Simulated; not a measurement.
# SnS: geometry relaxation (part 2 of 2)

Continued. System: SnS (Pnma, 8 atoms in the cell). Method: DFT PBE, scalar-relativistic, plane waves, PAW, no spin polarisation; cutoff 420 eV, 4×8×6 k-mesh, Gaussian smearing of 0.02 eV. The structure derives from an entry of the Crystallography Open Database.

Geometry of the input (Å; fractional positions):
```
11.2000  0.0000  0.0000
0.0000  3.9870  0.0000
0.0000  0.0000  4.3340
Sn 0.1194  0.2500  0.1198
Sn 0.3806  0.7500  0.6198
Sn 0.6194  0.2500  0.3802
Sn 0.8806  0.7500  0.8802
S  0.8508  0.2500  0.4793
S  0.6492  0.7500  0.9793
S  0.3508  0.2500  0.0207
S  0.1492  0.7500  0.5207
```

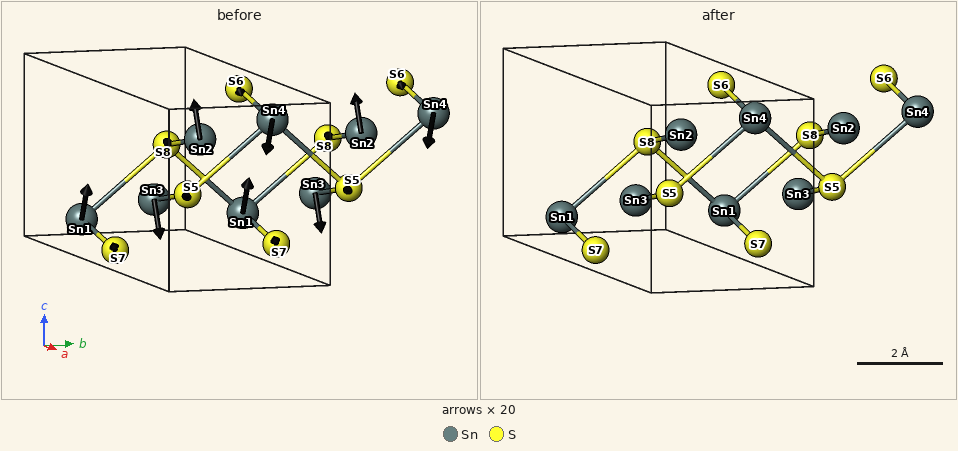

Before (left) and after (right) the relaxation, at one scale (ball-and-stick view of the cell of the calculation, repeated 1 × 2 × 1, seen slightly off an axis). The black arrows give the displacements (without the part carried along by the change of the cell), magnified 20 times. The largest moves relative to the cell, 0.052 Å, are those of Sn1, Sn2, Sn3 and Sn4. Largest moves by element: Sn 0.052 Å, S 0.013 Å. Cell: a 11.200 → 11.446 Å (+2.2 %), b 3.987 → 4.023 Å (+0.9 %), c 4.334 → 4.454 Å (+2.8 %). Volume +6.0 %. Among the contacts that change: Sn1–S7 2.627 → 2.657 Å, Sn1–S8 2.665 → 2.685 Å. The space group stays Pnma (No. 62). After 6 geometry steps the energy has fallen by 7.8 meV per atom. Largest force component: 0.11 eV/Å at the start, 0.002 eV/Å at the end. The pressure goes from 2.28 to −0.01 GPa. The line search rejected the trial step at point 3 (counted from 0) and went back. A last SCF at the same geometry on a re-selected plane-wave basis shifts the energy by −0.3 meV per atom. (Atoms are counted from 1 in the order of the input.)

```
basis re-selected at this cell: Δ(F+E_penalty+E_count) = -2.250e-3 eV, ΔP = -0.001 GPa vs the last step (what re-selecting the basis moved, of the pressure what is left beyond the Pulay correction that the steps carried, after the strain that the cell walked since its last selection, with what the two solves' SCF thresholds leave and, on support functions, any second-order correction that the steps lacked; it is no measure of the basis error at this ecutwfc). The dense FFT grid was sized anew with the basis: this SCF ran on 80×27×30 points, the steps before it on 75×27×30, so part of this shift can come from that change (see relax.cell in the input reference). This SCF's stress stands 1.45e-2 GPa from its target on what of the cell is left free (relax.cell.stress_tol is 5.00e-2 GPa) and its largest allowed force component is 2.02e-3 eV/Å (relax.f_tol is 5.00e-3 eV/Å): within both
SCF converged after 5 iterations
Free energy (F): -27708.747633 eV
Harris-Foulkes:  -27708.747633 eV  (|F-HF|=2.55e-11)
Internal energy: -27708.747633 eV  (E = F + TS)
E sigma→0 (E₀):  -27708.747633 eV
Fermi energy:    7.855508 eV
--- Per-component energies (eV) ---
  E_band       = -459.805499
  E_kinetic    = 1164.608475
  E_local      = -4504.983809  (includes V_loc(G=0)·N_el)
  E_nonlocal   = -16.607490
  E_hartree    = 2526.906996
  E_xc         = -1919.362649
  E_vxc        = -733.273557  (∫ρ·V_xc dr)
  E_paw        = -18935.761473  (= ΣΔE_a)
  E_vpaw       = -1423.363044  (= ΣTr[D̂ρ^β])
  E_aug_tail   = 0.000005  (compensation charges beyond the density's cutoff)
  E_ewald      = -6023.547687
  E_smearing   = -0.000000  (= −TS)
  E_closure    = -0.000000  (closes the sum)
  Σ components = -27708.747633   (vs F -27708.747633, Δ=0.00e0)
--- Forces (eV/Å), atoms counted from 1 ---
  atom   1  Sn     0.00202023     0.00000000     0.00145586
  atom   2  Sn    -0.00202023     0.00000000     0.00145586
  atom   3  Sn     0.00202023     0.00000000    -0.00145586
  atom   4  Sn    -0.00202023     0.00000000    -0.00145586
  atom   5  S     -0.00041862     0.00000000     0.00104456
  atom   6  S      0.00041862     0.00000000     0.00104456
  atom   7  S     -0.00041862     0.00000000    -0.00104456
  atom   8  S      0.00041862     0.00000000    -0.00104456
  max |Σ_I F_I| component: 0.00e0 eV/Å
--- Stress (GPa, compression-positive) ---
       -0.014495       0.000000       0.000000
        0.000000      -0.004849      -0.000000
        0.000000      -0.000000      -0.005851
  P = ⅓ Tr σ = -0.0084 GPa (-0.084 kbar)
--- Band table (eV; the first three rows and the last of 60) ---
  k-point 0: bands = ["-13.7629", "-13.7525", "-13.7460", "-13.7410", "-13.7370", "-13.7335", "-13.7324", "-13.7289", "-13.7203", "-13.7191", "-13.7120", "-13.7043", "-13.7024", "-13.7002", "-13.6834", "-13.6803", "-13.6728", "-13.6719", "-13.6690", "-13.6620", "-6.0365", "-5.7694", "-4.8751", "-4.4823", "0.4184", "1.3329", "2.1926", "2.7947", "2.8790", "4.0332", "4.2208", "4.2914", "4.3967", "4.5509", "5.2682", "5.4657", "5.6909", "6.3398", "6.7363", "6.9900", "8.5481", "10.4078", "10.4125", "10.4201", "10.7873", "11.2308", "11.4309", "12.3037"]
  k-point 1: bands = ["-13.7613", "-13.7516", "-13.7464", "-13.7412", "-13.7381", "-13.7342", "-13.7337", "-13.7296", "-13.7173", "-13.7162", "-13.7113", "-13.7036", "-13.7028", "-13.7001", "-13.6832", "-13.6796", "-13.6736", "-13.6712", "-13.6704", "-13.6626", "-5.9227", "-5.6631", "-4.8788", "-4.5245", "0.0951", "1.1273", "1.6526", "2.2677", "2.8633", "4.2727", "4.3661", "4.6808", "4.7390", "4.9985", "5.3283", "5.7103", "5.8305", "6.4216", "6.7980", "6.9862", "8.7076", "9.5539", "10.4243", "10.4904", "10.6208", "10.6796", "11.6996", "11.8119"]
  k-point 2: bands = ["-13.7571", "-13.7490", "-13.7483", "-13.7426", "-13.7399", "-13.7377", "-13.7340", "-13.7315", "-13.7103", "-13.7099", "-13.7093", "-13.7044", "-13.7032", "-13.7004", "-13.6819", "-13.6779", "-13.6757", "-13.6734", "-13.6693", "-13.6644", "-5.6163", "-5.3752", "-4.9635", "-4.6886", "-0.2945", "0.5709", "0.8488", "1.5408", "3.2360", "4.5449", "4.7517", "5.0225", "5.3910", "5.4092", "5.4723", "5.6719", "6.1432", "6.9010", "6.9320", "7.3240", "8.6923", "9.3330", "9.3849", "9.9258", "9.9504", "10.4220", "10.6849", "11.1915"]
  k-point 59: bands = ["-13.7600", "-13.7600", "-13.7600", "-13.7600", "-13.7263", "-13.7263", "-13.7263", "-13.7263", "-13.7097", "-13.7097", "-13.7097", "-13.7097", "-13.6914", "-13.6914", "-13.6914", "-13.6914", "-13.6640", "-13.6640", "-13.6640", "-13.6640", "-4.6649", "-4.6649", "-4.6649", "-4.6649", "0.8301", "0.8301", "0.8301", "0.8301", "3.1372", "3.1372", "3.1372", "3.1372", "3.8605", "3.8605", "3.8605", "3.8605", "5.9360", "5.9360", "5.9360", "5.9360", "10.1883", "10.1883", "10.1883", "10.1883", "11.8244", "11.8244", "11.8244", "11.8244"]
--- Relaxed structure (7 steps of the walk, 6 accepted, 1 SCFs on fresh bases) ---
  F+E_penalty+E_count = -27708.74763255 eV   max|allowed force component| = 2.020e-3 eV/Å   (the final SCF, on the basis selected at the relaxed cell)
  cell:  # Å, volume = 205.1095 Å³
    - [11.445509170539722, 0.0, 0.0]
    - [0.0, 4.023284566876099, 0.0]
    - [0.0, 0.0, 4.454201108867711]
  atoms:
    - { symbol: Sn, position: [0.12154235545297129, 0.25, 0.1300059132889857] }
    - { symbol: Sn, position: [0.37845764454702874, 0.7500000000000001, 0.6300059132889858] }
    - { symbol: Sn, position: [0.6215423554529712, 0.25, 0.3699940867110144] }
    - { symbol: Sn, position: [0.8784576445470287, 0.7500000000000001, 0.8699940867110143] }
    - { symbol: S, position: [0.849895821277591, 0.25, 0.4774431143904935] }
    - { symbol: S, position: [0.6501041787224088, 0.7500000000000001, 0.9774431143904937] }
    - { symbol: S, position: [0.3498958212775911, 0.25, 0.022556885609506687] }
    - { symbol: S, position: [0.15010417872240886, 0.7500000000000001, 0.5225568856095066] }
```

Trajectory as extended XYZ (Å, eV, eV/Å), 8 frames, from step=1 to step=8
```
8
Lattice="11.2000 0.0000 0.0000 0.0000 3.9870 0.0000 0.0000 0.0000 4.3340" Properties=species:S:1:pos:R:3:forces:R:3 step=1 energy=-27708.68321 pressure_GPa=2.28
Sn    1.3373    0.9968    0.5192   -0.1131   0.0000  -0.0707
Sn    4.2627    2.9903    2.6862    0.1131   0.0000  -0.0707
Sn    6.9373    0.9968    1.6478   -0.1131   0.0000   0.0707
Sn    9.8627    2.9903    3.8148    0.1131   0.0000   0.0707
S     9.5290    0.9968    2.0773    0.1036   0.0000  -0.0736
S     7.2710    2.9903    4.2443   -0.1036   0.0000  -0.0736
S     3.9290    0.9968    0.0897    0.1036   0.0000   0.0736
S     1.6710    2.9903    2.2567   -0.1036   0.0000   0.0736
8
Lattice="11.7441 0.0000 0.0000 0.0000 4.1198 0.0000 0.0000 0.0000 4.5106" Properties=species:S:1:pos:R:3:forces:R:3 step=2 energy=-27708.68000 pressure_GPa=-1.51
Sn    1.4829    1.0299    0.5943    0.0386   0.0000   0.0019
Sn    4.3891    3.0898    2.8496   -0.0386   0.0000   0.0019
Sn    7.3550    1.0299    1.6610    0.0386   0.0000  -0.0019
Sn   10.2612    3.0898    3.9163   -0.0386   0.0000  -0.0019
S     9.9660    1.0299    2.1834   -0.0862   0.0000  -0.0040
S     7.6501    3.0898    4.4387    0.0862   0.0000  -0.0040
S     4.0940    1.0299    0.0719   -0.0862   0.0000   0.0040
S     1.7781    3.0898    2.3272    0.0862   0.0000   0.0040
8
Lattice="11.5590 0.0000 0.0000 0.0000 4.0361 0.0000 0.0000 0.0000 4.4499" Properties=species:S:1:pos:R:3:forces:R:3 step=3 energy=-27708.74173 pressure_GPa=-0.22
Sn    1.4241    1.0090    0.5826   -0.0171   0.0000  -0.0001
Sn    4.3554    3.0271    2.8075    0.0171   0.0000  -0.0001
Sn    7.2036    1.0090    1.6424   -0.0171   0.0000   0.0001
Sn   10.1350    3.0271    3.8673    0.0171   0.0000   0.0001
S     9.8110    1.0090    2.1159    0.0163   0.0000   0.0099
S     7.5275    3.0271    4.3408   -0.0163   0.0000   0.0099
S     4.0315    1.0090    0.1090    0.0163   0.0000  -0.0099
S     1.7480    3.0271    2.3340   -0.0163   0.0000  -0.0099
8
Lattice="11.4495 0.0000 0.0000 0.0000 4.0203 0.0000 0.0000 0.0000 4.4387" Properties=species:S:1:pos:R:3:forces:R:3 step=4 energy=-27708.74233 pressure_GPa=0.05 accepted=F
Sn    1.3934    1.0051    0.5257    0.0159   0.0000   0.0258
Sn    4.3313    3.0152    2.7451   -0.0159   0.0000   0.0258
Sn    7.1182    1.0051    1.6937    0.0159   0.0000  -0.0258
Sn   10.0560    3.0152    3.9130   -0.0159   0.0000  -0.0258
S     9.7282    1.0051    2.1583    0.0011   0.0000  -0.0067
S     7.4460    3.0152    4.3777   -0.0011   0.0000  -0.0067
S     4.0035    1.0051    0.0611    0.0011   0.0000   0.0067
S     1.7213    3.0152    2.2805   -0.0011   0.0000   0.0067
8
Lattice="11.4837 0.0000 0.0000 0.0000 4.0265 0.0000 0.0000 0.0000 4.4411" Properties=species:S:1:pos:R:3:forces:R:3 step=5 energy=-27708.74485 pressure_GPa=0.00
Sn    1.4035    1.0066    0.5750   -0.0136   0.0000   0.0038
Sn    4.3383    3.0199    2.7956    0.0136   0.0000   0.0038
Sn    7.1454    1.0066    1.6455   -0.0136   0.0000  -0.0038
Sn   10.0802    3.0199    3.8660    0.0136   0.0000  -0.0038
S     9.7550    1.0066    2.1133    0.0162   0.0000   0.0102
S     7.4706    3.0199    4.3339   -0.0162   0.0000   0.0102
S     4.0131    1.0066    0.1072    0.0162   0.0000  -0.0102
S     1.7288    3.0199    2.3278   -0.0162   0.0000  -0.0102
8
Lattice="11.4546 0.0000 0.0000 0.0000 4.0272 0.0000 0.0000 0.0000 4.4485" Properties=species:S:1:pos:R:3:forces:R:3 step=6 energy=-27708.74524 pressure_GPa=0.01
Sn    1.3935    1.0068    0.5778   -0.0032   0.0000  -0.0110
Sn    4.3338    3.0204    2.8021    0.0032   0.0000  -0.0110
Sn    7.1208    1.0068    1.6464   -0.0032   0.0000   0.0110
Sn   10.0611    3.0204    3.8707    0.0032   0.0000   0.0110
S     9.7341    1.0068    2.1263   -0.0011   0.0000  -0.0113
S     7.4478    3.0204    4.3505    0.0011   0.0000  -0.0113
S     4.0068    1.0068    0.0980   -0.0011   0.0000   0.0113
S     1.7205    3.0204    2.3222    0.0011   0.0000   0.0113
8
Lattice="11.4455 0.0000 0.0000 0.0000 4.0233 0.0000 0.0000 0.0000 4.4542" Properties=species:S:1:pos:R:3:forces:R:3 step=7 energy=-27708.74538 pressure_GPa=-0.01
Sn    1.3911    1.0058    0.5791    0.0016   0.0000   0.0012
Sn    4.3316    3.0175    2.8062   -0.0016   0.0000   0.0012
Sn    7.1139    1.0058    1.6480    0.0016   0.0000  -0.0012
Sn   10.0544    3.0175    3.8751   -0.0016   0.0000  -0.0012
S     9.7275    1.0058    2.1266   -0.0001   0.0000   0.0007
S     7.4408    3.0175    4.3537    0.0001   0.0000   0.0007
S     4.0047    1.0058    0.1005   -0.0001   0.0000  -0.0007
S     1.7180    3.0175    2.3276    0.0001   0.0000  -0.0007
8
Lattice="11.4455 0.0000 0.0000 0.0000 4.0233 0.0000 0.0000 0.0000 4.4542" Properties=species:S:1:pos:R:3:forces:R:3 step=8 energy=-27708.74763 pressure_GPa=-0.01
Sn    1.3911    1.0058    0.5791    0.0020   0.0000   0.0015
Sn    4.3316    3.0175    2.8062   -0.0020   0.0000   0.0015
Sn    7.1139    1.0058    1.6480    0.0020   0.0000  -0.0015
Sn   10.0544    3.0175    3.8751   -0.0020   0.0000  -0.0015
S     9.7275    1.0058    2.1266   -0.0004   0.0000   0.0010
S     7.4408    3.0175    4.3537    0.0004   0.0000   0.0010
S     4.0047    1.0058    0.1005   -0.0004   0.0000  -0.0010
S     1.7180    3.0175    2.3276    0.0004   0.0000  -0.0010
```

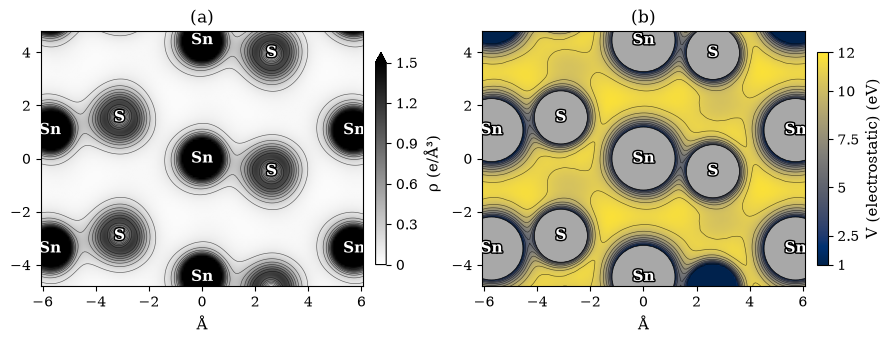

(a) valence pseudo-density; (b) electrostatic potential energy of an electron on the (010) plane of the conventional cell. Grey discs, where drawn, cover atomic cores. Atoms in the plane: Sn and S. Sn–S (2.66 Å): the density is about 0.37 e/Å³ at the midpoint. Away from the nuclei the density in this plane falls to 0.02 e/Å³ at its lowest. Outside the cores the potential energy rises away from the atoms and is highest about 2.0 Å from the nearest atoms; outside the discs it spans about 10 eV, and its zero is arbitrary. Core electrons are frozen (PAW), so the fields are smoothed inside the atomic spheres.

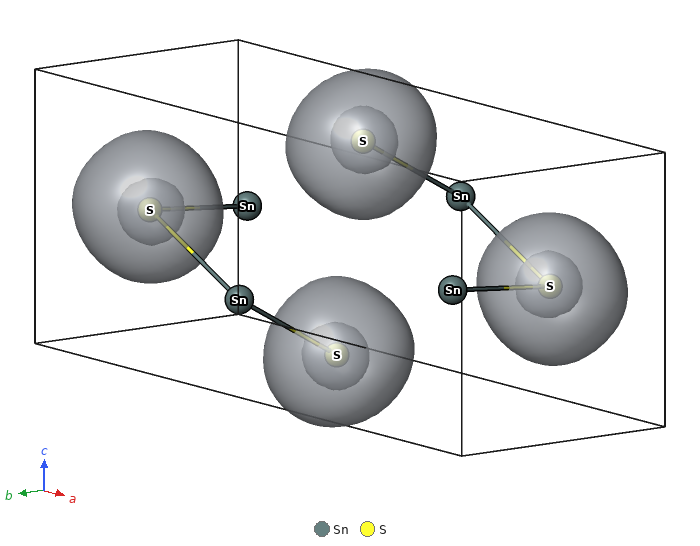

Isosurface of the electron localisation function at 0.7 (grey), seen at an oblique angle. Only the valence region is drawn (cores and ρ < 0.01 e/Å³ removed). Sticks mark near contacts. The outline is the cell set on symmetry axes. Values along the shortest contacts: Sn–S (2.66 Å): the ELF is about 0.50 at the midpoint.

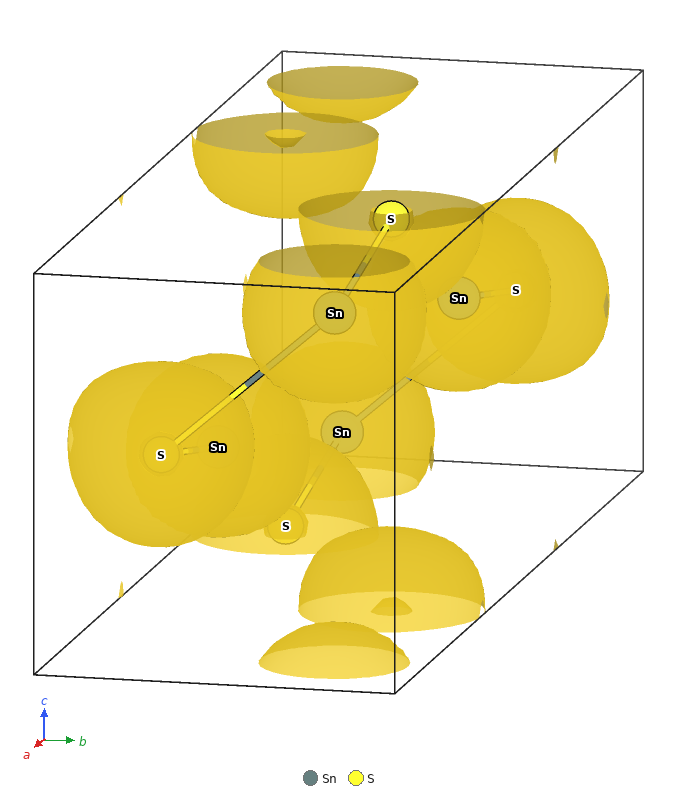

Isosurface of the valence charge density (pseudo) at 0.5 e/Å³ (yellow), seen slightly off an axis. Sticks mark near contacts. The outline is the cell set on symmetry axes. At this value the density breaks into separate islands; it holds about 70 % of the electrons treated as valence (semicore included). It is pinched off along the Sn–S (2.66 Å) contacts. On the grid the lowest density along these lines, outside the cores, is 0.36 e/Å³ (Sn–S, 2.66 Å).

Results in brief

- outcome: converged
- space group (tolerance 0.01 Å): Pnma (62)
- electrons treated: 80
- free energy: −27708.7476 eV
- Fermi energy: 7.856 eV
- gap on the k-point mesh: 1.05 eV
- pressure: −0.01 GPa
- final volume: 205.11 Å³
- largest force (length of the vector) at the end: 0.002 eV/Å
- final cell: a = 11.446 Å, b = 4.023 Å, c = 4.454 Å, α = 90.00°, β = 90.00°, γ = 90.00°
- hardware: 2 threads of Intel Xeon @ 2.50GHz (Skylake/Cascade Lake), 64 GiB of memory available, shared host
- wall time: 3.2 min (CPU time 6.3 min)
- peak memory: 0.8 GiB
